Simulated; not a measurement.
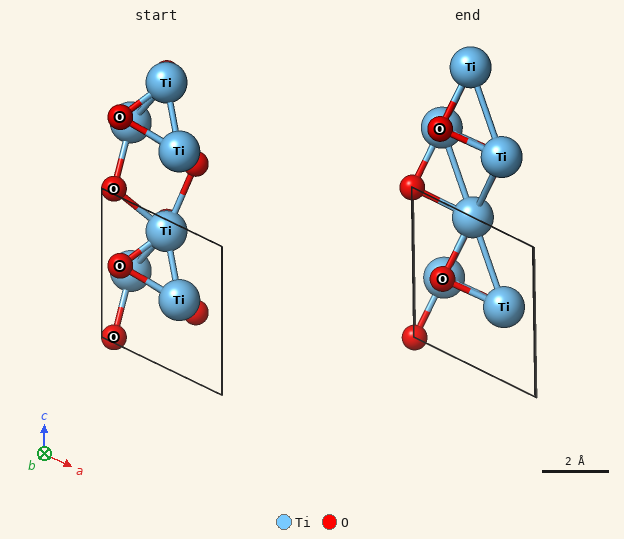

The structure of solid Ti₃O₄ (set up in P1) before (left) and after (right) a relaxation, at one scale.

Style: ball-and-stick. Shown: the cell of the calculation, reduced to other axes, repeated 1 × 1 × 2 with one cell outlined, along the b axis. Lengths and directions refer to the drawn axes.

Case: all atoms moved at random, sigma 0.25 Å for each component, cell strained at random, sigma 0.01; relaxed back.

These are results of DFT PBEsol, scalar-relativistic, plane waves, PAW, not measurements. Settings: plane-wave cutoff 420 eV; k-point mesh 12 × 12 × 12; occupations gaussian; smearing width 0.15 eV; no spin polarisation; cell and atoms relaxed; force threshold 0.01 eV/Å; at most 80 steps.

Q: What changed between the two?

A: The run was cut off at its time limit before the program reported convergence, but its last step already meets the force threshold: the largest component is 0.00067 eV/Å against 0.01 eV/Å. The pressure is within 0.01 GPa of its target. The energy falls by 6.513 eV per cell of the calculation in 6 accepted moves (7 points after the start). Largest force component: 10 eV/Å at the start, 0.00067 eV/Å at the end. Pressure: 40.97 GPa at the start and 0.00 GPa at the end. The SCF was repeated once at an unchanged geometry on a basis and grid sized afresh for the cell, which shifted the energy by 4.9 meV per cell of the calculation at most. The largest move relative to the cell is that of a Ti atom, 0.54 Å along [−1 −1 2]. By element the largest moves are Ti 0.54 Å, O 0.53 Å. The volume changes by +1.1 %, with a 4.050 → 4.100 Å (+1.2 %), b 4.096 → 4.100 Å (+0.1 %), c 4.926 → 4.980 Å (+1.1 %), α 113.8° → 114.3°, β 112.8° → 114.3°, γ 91.5° → 90.0°. Some distances before and after: Ti–Ti 2.150 → 2.881 Å, Ti–Ti 3.473 → 2.881 Å, O–Ti 2.562 → 2.050 Å, Ti–Ti 3.366 → 2.881 Å. New near contacts form, among them: O–Ti (2.56 → 2.05 Å). Among the angles between lasting bonds that change: Ti–O–Ti 140.6° → 180.0°, Ti–O–Ti 142.4° → 180.0°, Ti–O–Ti 56.6° → 90.0°. The space group (tolerance 0.01 Å) goes from P1 (No. 1) to I4/mmm (No. 139).

The PBEsol cell relaxation behind this (7 atoms in its input) was stopped at its time limit after 21 min of wall time on 2 threads of Arm Neoverse V1, with a peak memory of 1.7 GiB. The command was `dft run input.yaml --threads 2 --pin off --max-ram 5120MiB --backend cpu --events-out ev --progress --plain --runs-dir out`. The host was shared, so the time is rough. The program was a development build.
